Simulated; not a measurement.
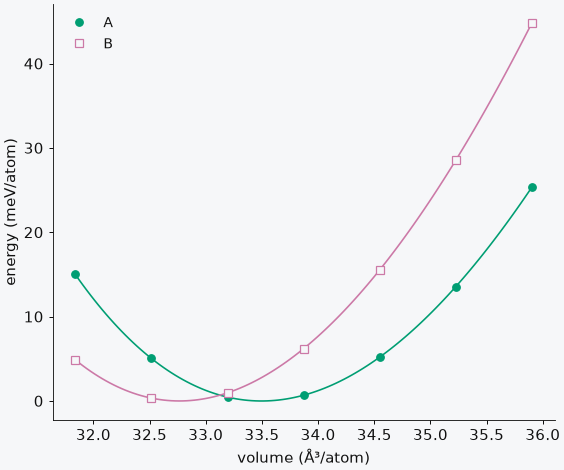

The figure compares two calculations of the energy against volume, each curve from its own zero. The first is for Bi₂Te₃, space group R-3m (No. 166).

The cell holds 5 atoms.

Method: all-electron LAPW DFT, no spin polarisation; energies at scaled volumes of the given cell, shape and fractions fixed, counted from the fit's minimum, third-order Birch-Murnaghan fit. Level: LDA.

k mesh 7×7×7; occupations Fermi–Dirac; smearing width 0.05 eV; potentials all electron LAPW, scalar relativistic; program settings basis error eV/atom 0.002.

In the second, the level changes from LDA to PBEsol.

Which of A and B is the second calculation, and what did the change do?

Answer. A. The equilibrium volume rises from 32.77 to 33.50 Å³/atom (+2.2 %) and the bulk modulus falls from 56.6 to 53.4 GPa (−5.7 %).

For both, limits of the calculation: spin-orbit coupling left out, heavy elements; the atomic fractions, and in a volume scan the shape, are frozen while scaling, which makes layered, chain and framework solids too stiff.

V0 and the bulk modulus come from third-order Birch–Murnaghan fits.

Wall time of the runs with 5 atoms in the input: PBEsol equation of state, 5.9 min; LDA equation of state, 6.3 min. They ran on 4 threads of Intel Xeon at 2.5 GHz (Skylake/Cascade Lake). The times give a sense of scale, and aren't a controlled comparison. The hosts were shared with other jobs. The program was a development build.
